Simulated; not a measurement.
# InGaAs2: single-point calculation (part 2 of 2)

The same run, continued: InGaAs2 (slab, 8 atoms in the cell); DFT PBEsol, scalar-relativistic, plane waves, PAW, no spin polarisation; cutoff 420 eV, 8×8×1 k-mesh, Gaussian smearing of 0.1 eV. The structure derives from a Materials Project entry. It belongs to a series of runs on one base structure; here: (0 0 1) slab cut from the bulk.

Geometry of the input (Å; fractional positions):
```
4.1441  0.0000  0.0000
0.0000  4.1441  0.0000
0.0000  0.0000  25.4484
Ga 0.5000  0.5000  0.2947
As 0.0000  0.5000  0.3481
In 0.0000  0.0000  0.4107
As 0.5000  0.0000  0.4733
Ga 0.5000  0.5000  0.5267
As 0.0000  0.5000  0.5801
In 0.0000  0.0000  0.6427
As 0.5000  0.0000  0.7053
```

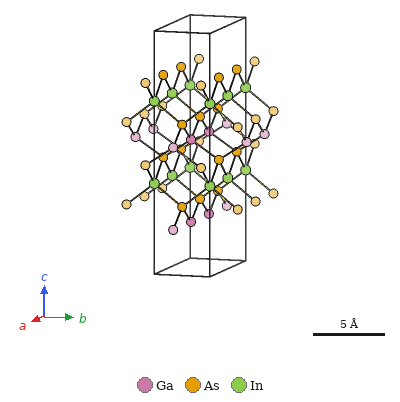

The structure (ball-and-stick view of the 2 × 1 repeat of the cell, with the vacuum cut short, seen slightly off an axis; neighbours outside the cell are drawn fainter).

**Output, continued**
```
--- Per-component energies (eV) ---
  E_band       = -2039.887549
  E_kinetic    = 1127.220901
  E_local      = -94538.877434  (includes V_loc(G=0)·N_el)
  E_nonlocal   = -1088.866164
  E_hartree    = 46791.805230
  E_xc         = -875.576737
  E_vxc        = -628.299875  (∫ρ·V_xc dr)
  E_paw        = -19233.643704  (= ΣΔE_a)
  E_vpaw       = -494.688479  (= ΣTr[D̂ρ^β])
  E_aug_tail   = -0.000159  (compensation charges beyond the density's cutoff)
  E_efield     = 0.003268  (sawtooth field / dipole correction)
  E_vefield    = -0.025325  (∫n·V_field dr)
  E_ewald      = 30024.182202
  E_core_change = 6.063475  (= ΣΔE_core)
  E_smearing   = -0.035229  (= −TS)
  E_closure    = 0.000000  (closes the sum)
  Σ components = -37787.724351   (vs F -37787.724351, Δ=0.00e0)
--- Forces (eV/Å), atoms counted from 1 ---
  atom   1  Ga     0.00000000     0.00000000    -0.45025803
  atom   2  As     0.00000000     0.00000000     0.22008244
  atom   3  In     0.00000000     0.00000000     0.29356527
  atom   4  As     0.00000000     0.00000000    -0.18754328
  atom   5  Ga     0.00000000     0.00000000     0.20426978
  atom   6  As     0.00000000     0.00000000    -0.37317138
  atom   7  In     0.00000000     0.00000000     0.19590671
  atom   8  As     0.00000000     0.00000000     0.09712630
  max |Σ_I F_I| component: 2.22e-5 eV/Å
--- Stress (GPa, compression-positive) ---
       -0.349717       0.000000       0.000000
        0.000000      -0.064620       0.000000
        0.000000       0.000000       0.571404
  P = ⅓ Tr σ = 0.0524 GPa (0.524 kbar)
--- Band table (eV; the first three rows and the last of 25) ---
  k-point 0: bands = ["-34.5319", "-34.5292", "-34.5145", "-34.4847", "-34.4766", "-34.4342", "-34.4286", "-34.4220", "-34.4158", "-34.4117", "-34.1508", "-34.1487", "-34.1253", "-34.1221", "-34.1158", "-34.0459", "-34.0253", "-33.9787", "-33.9021", "-33.8894", "-14.0626", "-13.9697", "-13.9599", "-13.9591", "-13.9289", "-13.9060", "-13.8911", "-13.8733", "-13.8474", "-13.8291", "-13.8135", "-13.7146", "-13.6937", "-13.6386", "-13.5965", "-13.0644", "-12.9486", "-12.9095", "-12.8563", "-12.8079", "-11.2788", "-10.6782", "-9.8516", "-8.8613", "-5.2351", "-3.9067", "-2.2843", "-1.5264", "-1.5151", "-1.0451", "-0.6577", "-0.5887", "0.0926", "0.2222", "0.9031", "1.0763", "1.8032", "2.2328", "2.4375", "2.6190", "2.9333", "3.4480", "3.8787", "4.3117", "4.3126", "4.9712", "5.3312", "6.0366"]
  k-point 1: bands = ["-34.5319", "-34.5292", "-34.5145", "-34.4847", "-34.4767", "-34.4342", "-34.4286", "-34.4221", "-34.4157", "-34.4118", "-34.1508", "-34.1486", "-34.1253", "-34.1221", "-34.1157", "-34.0458", "-34.0253", "-33.9787", "-33.9021", "-33.8894", "-14.0624", "-13.9702", "-13.9605", "-13.9574", "-13.9287", "-13.9058", "-13.8956", "-13.8730", "-13.8464", "-13.8233", "-13.8149", "-13.7238", "-13.6931", "-13.6365", "-13.5991", "-13.0622", "-12.9579", "-12.9089", "-12.8545", "-12.8107", "-11.1710", "-10.5887", "-9.7939", "-8.8504", "-5.1765", "-4.0332", "-2.6098", "-1.8707", "-1.4412", "-1.4371", "-0.9868", "-0.7188", "0.1192", "0.4671", "0.8105", "0.8904", "1.4740", "2.3601", "2.5635", "2.9939", "3.3483", "3.8293", "3.9749", "4.0634", "4.9112", "5.0638", "5.4364", "5.7213"]
  k-point 2: bands = ["-34.5320", "-34.5290", "-34.5145", "-34.4845", "-34.4767", "-34.4342", "-34.4285", "-34.4222", "-34.4154", "-34.4118", "-34.1508", "-34.1486", "-34.1254", "-34.1222", "-34.1154", "-34.0456", "-34.0253", "-33.9787", "-33.9021", "-33.8894", "-14.0627", "-13.9715", "-13.9618", "-13.9555", "-13.9285", "-13.9052", "-13.9031", "-13.8721", "-13.8439", "-13.8182", "-13.8169", "-13.7382", "-13.6917", "-13.6309", "-13.6056", "-13.0669", "-12.9682", "-12.9076", "-12.8500", "-12.8176", "-10.8677", "-10.3534", "-9.6662", "-8.8458", "-5.0693", "-4.4407", "-3.3645", "-2.5898", "-2.1463", "-1.1904", "-0.9119", "-0.8325", "0.1536", "0.2507", "0.6788", "0.8528", "0.8648", "2.1635", "2.6569", "2.8421", "3.6800", "3.7415", "5.1009", "5.1897", "5.3102", "5.4766", "5.8556", "6.0420"]
  k-point 24: bands = ["-34.5321", "-34.5287", "-34.5148", "-34.4834", "-34.4770", "-34.4344", "-34.4278", "-34.4224", "-34.4148", "-34.4121", "-34.1512", "-34.1477", "-34.1255", "-34.1224", "-34.1149", "-34.0450", "-34.0256", "-33.9788", "-33.9022", "-33.8889", "-14.0257", "-14.0084", "-13.9839", "-13.9724", "-13.9698", "-13.9234", "-13.8775", "-13.8594", "-13.8308", "-13.8299", "-13.7864", "-13.7609", "-13.6470", "-13.6401", "-13.6057", "-13.0684", "-13.0230", "-12.8701", "-12.8526", "-12.8103", "-9.4260", "-9.2973", "-8.9786", "-8.1412", "-5.8365", "-5.2109", "-5.1070", "-4.3700", "-2.2738", "-2.1575", "-2.0933", "-2.0327", "-1.6617", "-1.3622", "0.0205", "0.1652", "0.5378", "0.9658", "2.9202", "2.9573", "3.5450", "3.7990", "4.5391", "4.5996", "5.3954", "6.2285", "6.2748", "6.8037"]
```

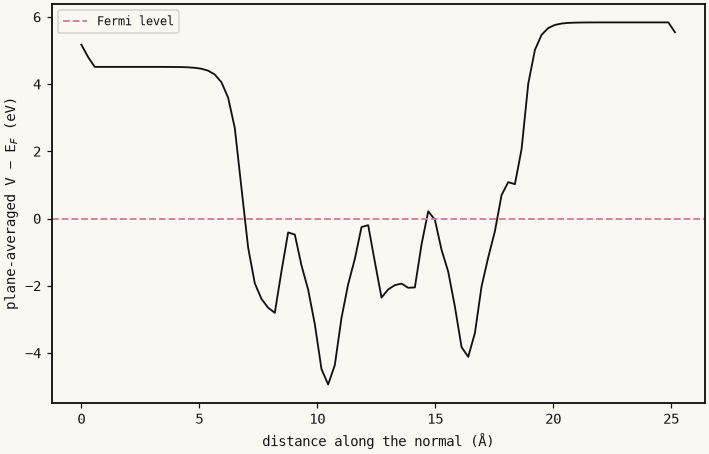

Plane average of the electrostatic potential energy of an electron across the cell, from the Fermi level. The vacuum level lies 5.84 eV above the Fermi level on the upper side and 4.51 eV on the lower.

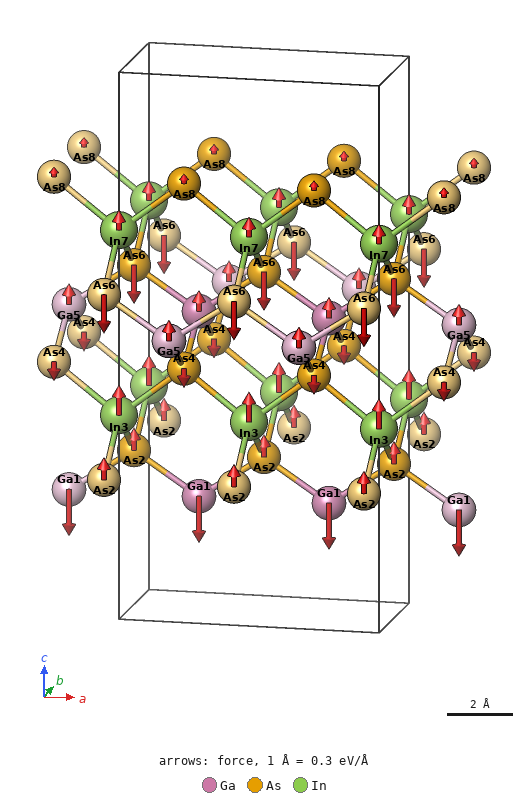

Forces on the atoms as red arrows (ball-and-stick view of the 2 × 1 repeat of the cell, with the vacuum cut short, seen slightly off an axis; neighbours outside the cell are drawn fainter; atoms are numbered from 1 in the order of the input). The largest act on Ga1 (0.45 eV/Å); As6 (0.37 eV/Å); In3 (0.29 eV/Å); As2 (0.22 eV/Å), among others. The geometry is not a stationary point of this energy.

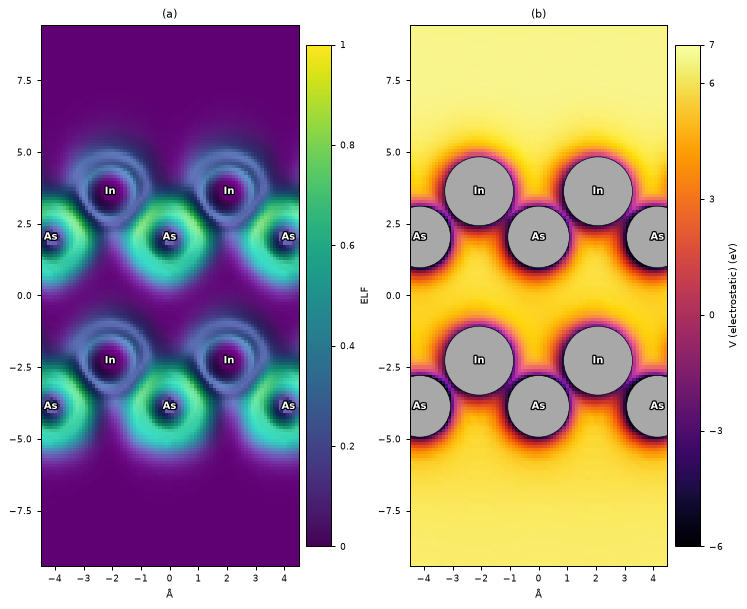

(a) ELF; (b) electrostatic potential energy of an electron on the (100) plane of the calculation cell, a cut from vacuum to vacuum. Grey discs, where drawn, cover atomic cores. The section cuts through As and In sites. In–As (2.61 Å): the ELF peaks at about 0.75 between the atoms. In a PAW calculation such maps are meaningful between the atoms, not at the nuclei.

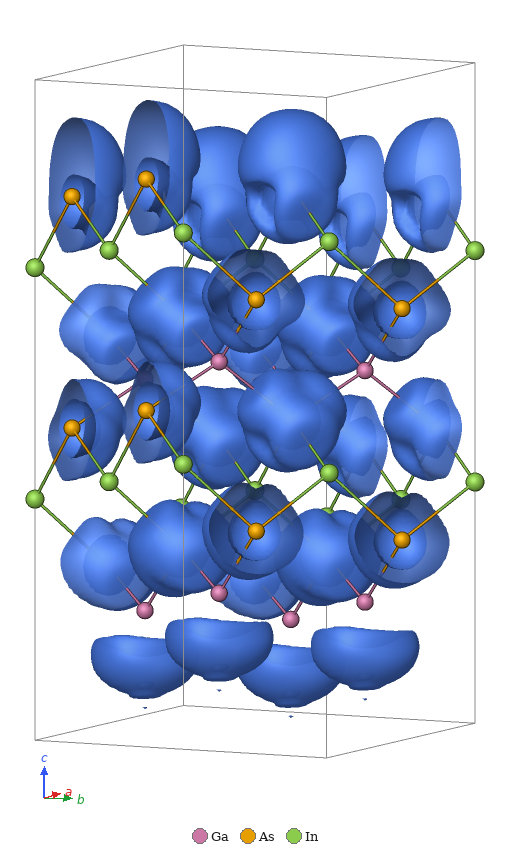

Isosurface of the ELF at 0.6 (blue), seen at an oblique angle. Core shells and regions of very low density are left out. Sticks mark near contacts. Counts are for one cell; the picture repeats the cell along the surface. Along the contacts the grid gives the following. Ga–As (2.48 Å): the ELF peaks at about 0.75 between the atoms, which marks a shared electron pair. In–As (2.61 Å): the ELF peaks at about 0.75 between the atoms.

Run time: the PBEsol single point behind this (8 atoms in its input) took 98 s of wall time on one thread of AMD EPYC 7R13 (Zen 3), with a peak memory of 0.93 GiB. Launch command: `dft run input.yaml --threads 1 --pin off --max-ram 2560MiB --backend cpu --events-out ev --progress --plain --runs-dir out`. The host was shared with other jobs. The program was a development build.
